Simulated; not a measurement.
The coordinates of a crystal:

```
Sr Ge Pd
1.0
     4.45212    0.00000    0.00000
     0.00000    4.45212    0.00000
     0.00000    0.00000   10.30678
Sr Ge Pd
2 4 4
Direct
  0.00000 0.00000 0.00000
  0.50000 0.50000 0.50000
  0.50000 0.50000 0.13020
  0.00000 0.00000 0.36980
  0.00000 0.00000 0.63020
  0.50000 0.50000 0.86980
  0.50000 0.00000 0.25000
  0.00000 0.50000 0.25000
  0.00000 0.50000 0.75000
  0.50000 0.00000 0.75000
```

Question: Say what kind of structure these coordinates give.

Answer: Its composition is SrGe2Pd2. The space group is I4/mmm (No. 139); the lattice is body-centred tetragonal. It belongs to the family called ThCr₂Si₂ type. With Z = 2, the cell contains 2 Sr, 4 Ge, 4 Pd. Sr bonds to ten Ge and eight Pd (3.42 to 3.81 Å to Ge, 3.41 Å to Pd). The neighbours of Ge are five Sr, four Pd and one Ge (3.42 to 3.81 Å to Sr, 2.55 Å to Pd, 2.68 Å to Ge). The bonds build a three-dimensional framework.

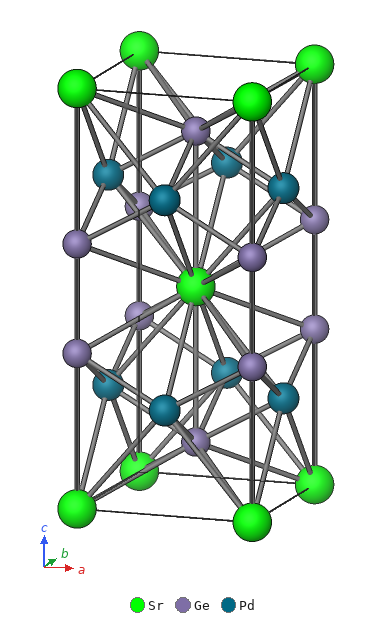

The figure gives a ball-and-stick picture of the atoms, viewed slightly off an axis. The wireframe shows the conventional unit cell.

The cell started as a structure listed in the Materials Project. Earlier steps of the study may have refined or changed the cell and positions. A calculation with the program used it as input.

Timing: the PBE single point behind this (5 atoms in its input) needed 2.9 min (wall time) on one thread (processor not recorded). The command was `dft run input.yaml --threads 1 --pin off --max-ram 2560MiB --backend cpu --events-out ev --progress --plain --runs-dir out`. The program was a development build.
